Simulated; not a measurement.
## Ga15GeO24: single-point calculation (part 2 of 2)

Continued. System: Ga15GeO24 (defect cell, 40 atoms in the cell). Method: DFT PBE, scalar-relativistic, plane waves, PAW, spin-polarised; cutoff 420 eV, 2×2×1 k-mesh, Gaussian smearing of 0.05 eV, collinear spins. The structure derives from an entry of the Crystallography Open Database.

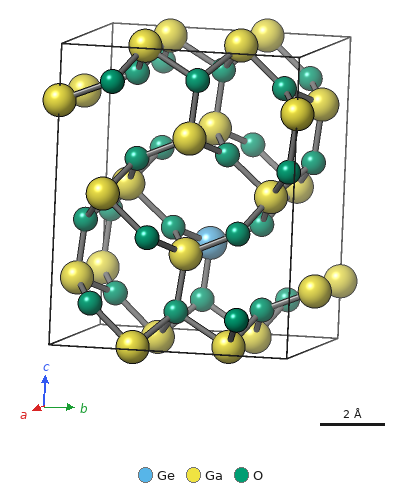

*The structure as given in the input (ball-and-stick view of the cell of the calculation, seen slightly off an axis).*

**Log, continued**
```
  k-point 0 ↑: bands = ["-15.5075", "-15.5020", "-15.4382", "-15.3034", "-15.2632", "-10.8004", "-10.2019", "-10.0786", "-9.6119", "-9.4868", "-9.4651", "-9.3600", "-9.3590", "-9.3233", "-9.3018", "-9.2611", "-9.2471", "-9.2266", "-9.1801", "-9.0727", "-9.0484", "-8.9663", "-8.9501", "-8.8651", "-8.8483", "-8.7998", "-8.7672", "-8.7448", "-8.6614", "-4.6211", "-4.5854", "-4.5610", "-4.5555", "-4.5449", "-4.5375", "-4.5121", "-4.5099", "-4.4960", "-4.4890", "-4.4772",
      "-4.4673", "-4.4365", "-4.4246", "-4.4037", "-4.3992", "-4.3987", "-4.3891", "-4.3812", "-4.3777", "-4.3666", "-4.3636", "-4.3586", "-4.3460", "-4.3394", "-4.3302", "-4.3268", "-4.3201", "-4.3132", "-4.2896", "-4.2749", "-4.2708", "-4.2628", "-4.2546", "-4.2385", "-4.2332", "-4.2127", "-4.1950", "-4.1875", "-4.1834", "-4.1768", "-4.1670", "-4.1655", "-4.1621", "-4.1523", "-4.1445", "-4.1326", "-4.1283", "-4.1216", "-4.1168", "-4.1066",
      "-4.0982", "-4.0855", "-4.0791", "-4.0759", "-4.0710", "-4.0652", "-4.0523", "-4.0425", "-4.0354", "-4.0249", "-3.9999", "-3.9934", "-3.9557", "-3.8390", "-3.8142", "-3.7135", "-3.6477", "-3.5976", "-3.5859", "-3.5272", "-3.4496", "-3.3721", "-3.3459", "-3.3163", "0.4699", "1.3547", "1.6606", "1.8244", "1.9614", "2.1068", "2.1622", "2.2474", "2.5254", "2.6454", "2.6844", "2.7755", "2.9871", "3.3190", "3.4147", "3.4764",
      "3.6390", "3.7758", "3.9030", "4.0551", "4.2397", "4.3492", "4.5164", "4.6735", "4.6853", "4.7539", "5.0127", "5.0828", "5.1425", "5.2330", "5.2643", "5.5493", "5.5721", "5.6397", "5.7590", "5.8702", "5.8911", "5.9978", "6.0258", "6.1692", "6.2795", "6.3253", "6.3701", "6.4025", "6.4967", "6.5438", "6.6152", "6.6952", "6.7362", "6.8033", "6.8822", "7.0240", "7.2592", "7.2887", "7.3258", "7.3579",
      "7.4200", "7.4970", "7.5174", "7.5477", "7.5711", "7.6280", "7.6429", "7.6503", "7.6786", "7.7636", "7.8145", "7.8287", "7.9825", "8.0195", "8.1994", "8.3064", "10.5017", "12.9678", "13.5289", "13.8397", "14.0726", "14.3879", "14.4630", "14.5481", "14.7222", "14.8192", "15.0496", "15.3046", "15.4707", "15.5238", "15.5483", "15.7781"]
  k-point 1 ↑: bands = ["-15.5075", "-15.5020", "-15.4382", "-15.3034", "-15.2632", "-10.6312", "-10.3622", "-10.0474", "-9.7938", "-9.6200", "-9.4918", "-9.4823", "-9.3485", "-9.3188", "-9.2580", "-9.2314", "-9.1821", "-9.0894", "-9.0807", "-9.0457", "-9.0312", "-8.9611", "-8.9259", "-8.9121", "-8.8432", "-8.8106", "-8.7381", "-8.7198", "-8.6891", "-4.6061", "-4.5901", "-4.5614", "-4.5533", "-4.5473", "-4.5120", "-4.5068", "-4.5048", "-4.4857", "-4.4773", "-4.4740",
      "-4.4509", "-4.4337", "-4.4296", "-4.4133", "-4.4081", "-4.3952", "-4.3918", "-4.3832", "-4.3796", "-4.3699", "-4.3686", "-4.3615", "-4.3600", "-4.3329", "-4.3276", "-4.3247", "-4.3202", "-4.2957", "-4.2855", "-4.2819", "-4.2706", "-4.2686", "-4.2509", "-4.2413", "-4.2279", "-4.2190", "-4.1976", "-4.1869", "-4.1830", "-4.1797", "-4.1747", "-4.1623", "-4.1596", "-4.1524", "-4.1485", "-4.1479", "-4.1397", "-4.1294", "-4.1253", "-4.1174",
      "-4.0999", "-4.0900", "-4.0821", "-4.0733", "-4.0675", "-4.0622", "-4.0470", "-4.0446", "-4.0325", "-4.0211", "-3.9982", "-3.9940", "-3.9697", "-3.9183", "-3.8401", "-3.7117", "-3.6667", "-3.6063", "-3.5866", "-3.4398", "-3.4167", "-3.3946", "-3.2905", "-3.2467", "0.4166", "1.4039", "1.5160", "1.5844", "1.8741", "2.0798", "2.1627", "2.2884", "2.3630", "2.4014", "2.5605", "2.6256", "3.1314", "3.2023", "3.2404", "3.4964",
      "3.6918", "4.0586", "4.2973", "4.4217", "4.4731", "4.6406", "4.6998", "4.9110", "4.9192", "5.0377", "5.0752", "5.1013", "5.1874", "5.2513", "5.3300", "5.3997", "5.4230", "5.5806", "5.6983", "5.8477", "5.9016", "5.9539", "5.9975", "6.1088", "6.2301", "6.3563", "6.3918", "6.4059", "6.4954", "6.5593", "6.6452", "6.7997", "6.8312", "6.9095", "6.9150", "6.9471", "7.0006", "7.0211", "7.1282", "7.2151",
      "7.2818", "7.3000", "7.4352", "7.4799", "7.5126", "7.5275", "7.5700", "7.5970", "7.6184", "7.6548", "7.7313", "7.7954", "7.8180", "8.0957", "8.1413", "8.1881", "12.0288", "12.4073", "13.5773", "13.7711", "14.0377", "14.1418", "14.3437", "14.5007", "14.5643", "14.7419", "15.0348", "15.1862", "15.2786", "15.7016", "15.8929", "15.9898"]
  k-point 2 ↑: bands = ["-15.5084", "-15.5005", "-15.4381", "-15.3033", "-15.2632", "-10.5101", "-10.1574", "-9.8925", "-9.8535", "-9.7784", "-9.5864", "-9.4176", "-9.3641", "-9.3063", "-9.3010", "-9.2444", "-9.2303", "-9.1275", "-9.1170", "-9.0709", "-9.0469", "-9.0020", "-8.9926", "-8.9084", "-8.8746", "-8.7762", "-8.7618", "-8.7216", "-8.7125", "-4.6013", "-4.5948", "-4.5653", "-4.5185", "-4.5149", "-4.5064", "-4.4927", "-4.4768", "-4.4700", "-4.4537", "-4.4507",
      "-4.4374", "-4.4358", "-4.4217", "-4.4124", "-4.4107", "-4.4045", "-4.3866", "-4.3815", "-4.3738", "-4.3685", "-4.3584", "-4.3520", "-4.3229", "-4.3120", "-4.3104", "-4.3082", "-4.2976", "-4.2943", "-4.2751", "-4.2711", "-4.2674", "-4.2592", "-4.2540", "-4.2527", "-4.2449", "-4.2427", "-4.2258", "-4.2218", "-4.2153", "-4.2126", "-4.2040", "-4.1984", "-4.1830", "-4.1716", "-4.1648", "-4.1562", "-4.1499", "-4.1406", "-4.1374", "-4.1328",
      "-4.1159", "-4.1069", "-4.0989", "-4.0946", "-4.0832", "-4.0687", "-4.0521", "-4.0404", "-4.0237", "-4.0095", "-3.9476", "-3.8986", "-3.8717", "-3.8599", "-3.8409", "-3.8167", "-3.7370", "-3.7152", "-3.5776", "-3.5433", "-3.4817", "-3.4300", "-3.3512", "-3.3393", "0.7088", "1.6287", "2.0172", "2.1905", "2.2522", "2.3998", "2.5001", "2.5173", "2.6610", "2.7416", "2.9232", "2.9575", "3.1928", "3.2611", "3.4530", "3.4691",
      "3.9278", "3.9677", "4.0879", "4.1317", "4.3600", "4.4470", "4.5984", "4.6881", "4.7892", "4.8197", "4.8482", "5.0318", "5.1163", "5.1741", "5.2130", "5.2463", "5.3514", "5.4579", "5.5072", "5.5670", "5.5808", "5.6124", "5.9287", "5.9825", "5.9961", "6.0060", "6.1587", "6.1741", "6.2306", "6.2489", "6.3088", "6.4082", "6.6816", "6.7009", "6.7316", "6.7649", "6.9533", "6.9830", "7.0030", "7.0885",
      "7.1755", "7.1956", "7.2685", "7.3149", "7.4396", "7.5129", "7.5667", "7.5894", "7.6290", "7.6572", "7.7617", "7.8054", "8.0996", "8.1118", "8.1672", "8.2151", "12.6632", "13.0420", "13.8511", "14.2325", "14.5140", "14.5264", "14.7401", "14.7558", "15.0766", "15.1262", "15.2745", "15.3240", "15.7416", "15.8715", "16.1657", "16.2403"]
  k-point 3 ↓: bands = ["-15.5084", "-15.5005", "-15.4381", "-15.3033", "-15.2632", "-10.4458", "-10.0514", "-9.9529", "-9.9041", "-9.7498", "-9.6052", "-9.5228", "-9.5091", "-9.3896", "-9.3370", "-9.2724", "-9.2666", "-9.0521", "-9.0463", "-9.0085", "-9.0006", "-8.9669", "-8.9526", "-8.8870", "-8.8621", "-8.7623", "-8.7593", "-8.7296", "-8.7200", "-4.6018", "-4.5987", "-4.5646", "-4.5199", "-4.5134", "-4.5040", "-4.4944", "-4.4738", "-4.4671", "-4.4500", "-4.4473",
      "-4.4454", "-4.4387", "-4.4278", "-4.4199", "-4.4118", "-4.4100", "-4.3866", "-4.3798", "-4.3705", "-4.3642", "-4.3597", "-4.3542", "-4.3339", "-4.3230", "-4.3139", "-4.3123", "-4.3024", "-4.2991", "-4.2841", "-4.2813", "-4.2608", "-4.2585", "-4.2513", "-4.2497", "-4.2355", "-4.2341", "-4.2260", "-4.2208", "-4.2183", "-4.2024", "-4.1979", "-4.1888", "-4.1765", "-4.1739", "-4.1697", "-4.1624", "-4.1478", "-4.1457", "-4.1431", "-4.1311",
      "-4.1226", "-4.1061", "-4.0962", "-4.0891", "-4.0761", "-4.0677", "-4.0520", "-4.0379", "-4.0302", "-4.0236", "-3.9963", "-3.9462", "-3.8730", "-3.8200", "-3.7640", "-3.7247", "-3.6426", "-3.6257", "-3.6104", "-3.5922", "-3.4915", "-3.4761", "-3.3998", "-3.3767", "0.6995", "1.6589", "1.9226", "2.0851", "2.2767", "2.3164", "2.5377", "2.5937", "2.6881", "2.7346", "3.0134", "3.1260", "3.3010", "3.3868", "3.6795", "3.7675",
      "3.9313", "3.9777", "4.1651", "4.1993", "4.2443", "4.2753", "4.3405", "4.4834", "4.6350", "4.6730", "4.7331", "4.8238", "4.8398", "4.8877", "5.0204", "5.0576", "5.2649", "5.2760", "5.3369", "5.3597", "5.5016", "5.7112", "5.8277", "5.9707", "5.9954", "6.0679", "6.1732", "6.2252", "6.2642", "6.3645", "6.4699", "6.5048", "6.7503", "6.7921", "7.0143", "7.0485", "7.0838", "7.1164", "7.2076", "7.2302",
      "7.3223", "7.3654", "7.3944", "7.4359", "7.4623", "7.5036", "7.5214", "7.5779", "7.6963", "7.7025", "7.8290", "7.8540", "8.0534", "8.0845", "8.1442", "8.1794", "12.7949", "13.3042", "13.7981", "14.0666", "14.2627", "14.2984", "14.4001", "14.4554", "14.7864", "14.8864", "15.2318", "15.3032", "15.7786", "16.0616", "16.2076", "16.2179"]
--- Löwdin populations: 40 sites ---
  site symbol       q [e]    m [muB]
     0     Ge     12.5325    -0.0000
     1     Ga     11.9648     0.0000
     2     Ga     11.9975    -0.0000
     3     Ga     11.9657     0.0000
     4     Ga     11.9771     0.0000
     5     Ga     11.9775     0.0000
     6     Ga     11.9730     0.0000
     7     Ga     11.9730     0.0000
     8     Ga     11.9974    -0.0000
     9     Ga     11.9936    -0.0000
    10     Ga     11.9979    -0.0000
    11     Ga     11.9935    -0.0000
    12     Ga     11.9963    -0.0000
    13     Ga     12.0025     0.0000
    14     Ga     11.9904     0.0000
    15     Ga     12.0013     0.0000
    16      O      6.6542    -0.0000
    17      O      6.6565     0.0000
    18      O      6.6608     0.0000
    19      O      6.6572    -0.0000
    20      O      6.6578    -0.0000
    21      O      6.6562    -0.0000
    22      O      6.6617    -0.0000
    23      O      6.6618    -0.0000
    24      O      6.6415     0.0000
    25      O      6.6326    -0.0000
    26      O      6.6330    -0.0000
    27      O      6.6354     0.0000
    28      O      6.6370    -0.0000
    29      O      6.6317    -0.0000
    30      O      6.6363    -0.0000
    31      O      6.6319    -0.0000
    32      O      6.6539    -0.0000
    33      O      6.6539    -0.0000
    34      O      6.6557    -0.0000
    35      O      6.6555    -0.0000
    36      O      6.6527    -0.0000
    37      O      6.6517    -0.0000
    38      O      6.6491     0.0000
    39      O      6.6486     0.0000
  spilling = 0.003114 (of n_electrons = 353.000000)
--- Band densities, each state counted as filled ---
  window                                       electrons  max residual (eV)  cut levels
  e_range: [-0.25, 0.25]             0.500000 + 0.500000             6.9e-7           0
  e_range: [-1.2, 0]                 0.250000 + 0.250000             6.9e-7           0
  e_range: [0, 1.2]                  1.500000 + 1.500000             9.2e-7           0
```

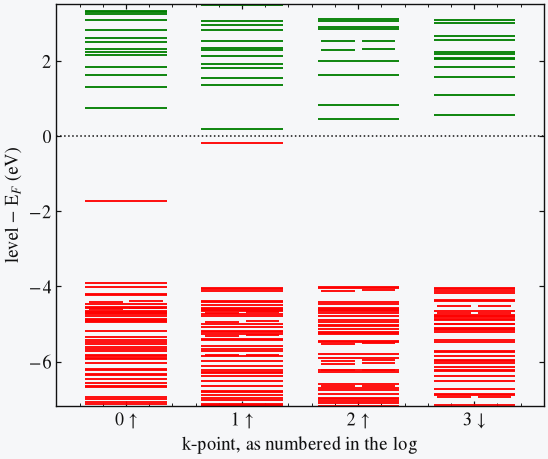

*Kohn–Sham levels near the Fermi level (dotted) at the few k-points that the log prints; levels within 0.02 eV of each other stand side by side.*

The system is metallic on the full mesh.

**Results in brief**

```tsv
quantity	value
outcome	converged
electrons treated	353
free energy	−74669.9114 eV
Fermi energy	12.218 eV
gap on the k-point mesh	none (metallic)
net moment of the cell	0.00 μB
integrated absolute moment	0.00 μB
largest force (length of the vector)	0.008 eV/Å
wall time	24 s (CPU time 92 s)
peak memory	2.3 GiB
```

The program warns: no lower state was ruled out. The k-point mesh may be coarse for a cell of this size, so the results may not be converged.

Hardware used: 4 threads of Intel Xeon 6975P-C (Granite Rapids). The host was shared, and the program was a development build.
